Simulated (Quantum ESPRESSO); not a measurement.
**A series of single points on Co**

System: Co (P6₃/mmc, 2 atoms in the cell).
Method: Kohn-Sham DFT of a periodic cell, PBE, PseudoDojo 0.4.1 SR PBE standard, spin-polarised (Quantum ESPRESSO 7.5).

The 7 runs differ only in the geometry, by an even scaling of the cell at fixed fractional positions. The structure derives from a Materials Project entry.

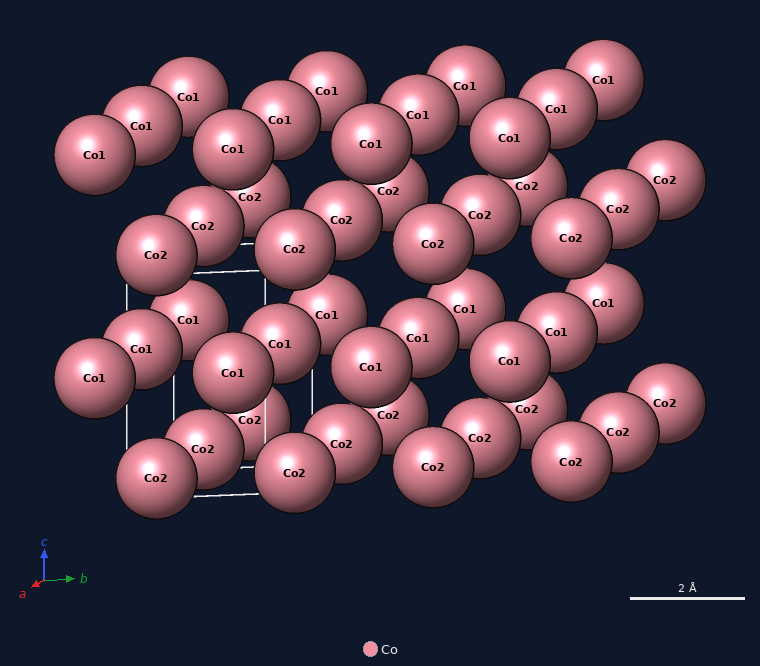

Figure 1. The structure of run 4 (spheres-only view of the cell of the calculation, repeated 3 × 4 × 2, seen slightly off an axis; atoms are numbered from 1 in the order of the input). An atom can appear more than once, as a periodic image.

**Input of run 4**
```
&CONTROL
  calculation = 'scf'
  prefix = 'pwscf'
  outdir = './tmp'
  pseudo_dir = './pseudo'
  tprnfor = .true.
  tstress = .true.
  disk_io = 'nowf'
/
&SYSTEM
  ibrav = 0
  nat = 2
  ntyp = 1
  ecutwfc = 96
  nbnd = 28
  occupations = 'smearing'
  smearing = 'fd'
  degauss = 0.00367493
  nspin = 2
  starting_magnetization(1) = 0.1176
/
&ELECTRONS
  conv_thr = 4d-10
  electron_maxstep = 120
  mixing_beta = 0.3
/
ATOMIC_SPECIES
Co    58.9332 Co.upf
CELL_PARAMETERS angstrom
   2.4719999032    0.0000000000    0.0000000000
  -1.2359999516    2.1408147143    0.0000000000
   0.0000000000    0.0000000000    4.0211440800
ATOMIC_POSITIONS crystal
Co     0.6666666667    0.3333333333    0.7500000000
Co     0.3333333333    0.6666666667    0.2500000000
K_POINTS automatic
10 10 6 0 0 0
```

Command:
```bash
OMP_NUM_THREADS=1 pw.x -in pw.in > pw.out
```

Run 6 differs from it as follows:
```diff
-   2.4719999032    0.0000000000    0.0000000000
-  -1.2359999516    2.1408147143    0.0000000000
-   0.0000000000    0.0000000000    4.0211440800
+   2.5045299482    0.0000000000    0.0000000000
+  -1.2522649741    2.1689865596    0.0000000000
+   0.0000000000    0.0000000000    4.0740599388
```

**Results, with one run withheld**

```tsv
run	volume per atom (Å³)	free energy per atom, from the lowest run given (meV)	pressure (GPa)
1	10.002	60.29	22.80
2	10.215	34.08	16.57
3	10.427	15.79	10.90
4	10.640	4.67	5.78
5	10.853	0.00	1.19
6	11.066	?	?
7	11.279	7.46	−6.67
```

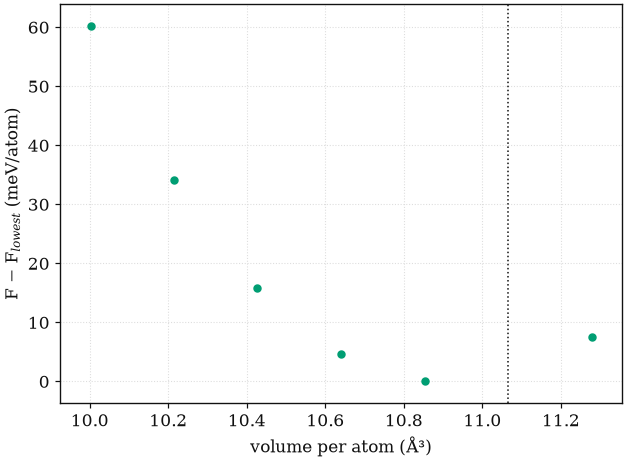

Figure 2. Free energy per atom of the runs given; the dotted line marks run 6.

Fit the runs given and predict run 6.

A cubic polynomial in V^(−2/3) (the Birch–Murnaghan form), fitted to the 6 runs given, misses them by at most 0.04 meV per atom. With x = V^(−2/3) − 0.20782 Å⁻², it reads F = 8.2992 + 3729.9 x + 4.0779e+05 x² + 3.5075e+05 x³ (meV per atom). At run 6 it gives 1.10 meV per atom, and the run itself gives 1.12. The slope of the fit gives a pressure −dF/dV of −2.88 GPa there, and the run prints −2.96 GPa. The two needn't agree exactly: the fit is approximate, and the printed stress carries an error of its own. The fit has its minimum at 10.916 Å³ per atom, where V d²F/dV² gives 217 GPa. Cell shape and fractional positions are held, so this is the stiffness under even scaling; the relaxed bulk modulus wasn't computed.

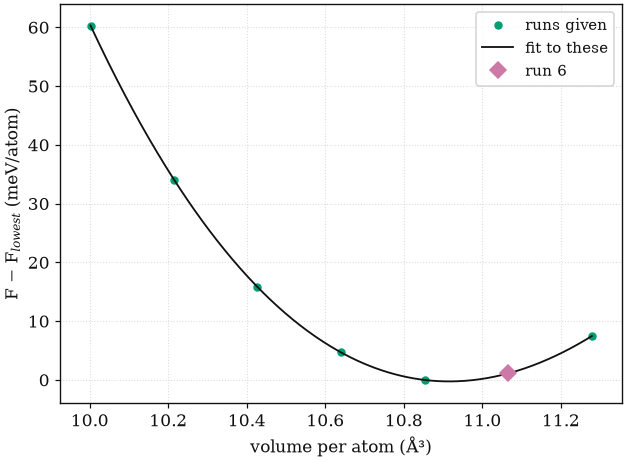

Figure 3. The fit and the withheld run.

**Some lines of the output (run 6)**
```
[...]
     total energy              =    -612.13718335 Ry
     total energy              =    -612.14393082 Ry
     total energy              =    -612.14744653 Ry
     total energy              =    -612.14838656 Ry
     total energy              =    -612.14853041 Ry
     total energy              =    -612.14856018 Ry
     total energy              =    -612.14856317 Ry
     total energy              =    -612.14856350 Ry
     total energy              =    -612.14856354 Ry
     the Fermi energy is    18.7452 ev
!    total energy              =    -612.14856354 Ry
     The total energy is F=E-TS. E is the sum of the following terms:
     Computing stress (Cartesian axis) and pressure
          total   stress  (Ry/bohr**3)                   (kbar)     P=      -29.64
```

Run times: 7 timed runs behind this (PBE single point; inputs of 2 atoms) needed 61 s to 1.7 min of wall time each (median 66 s), on one thread of Intel Xeon at 2.6 GHz (Ice Lake). The hosts were shared, so the times are rough.
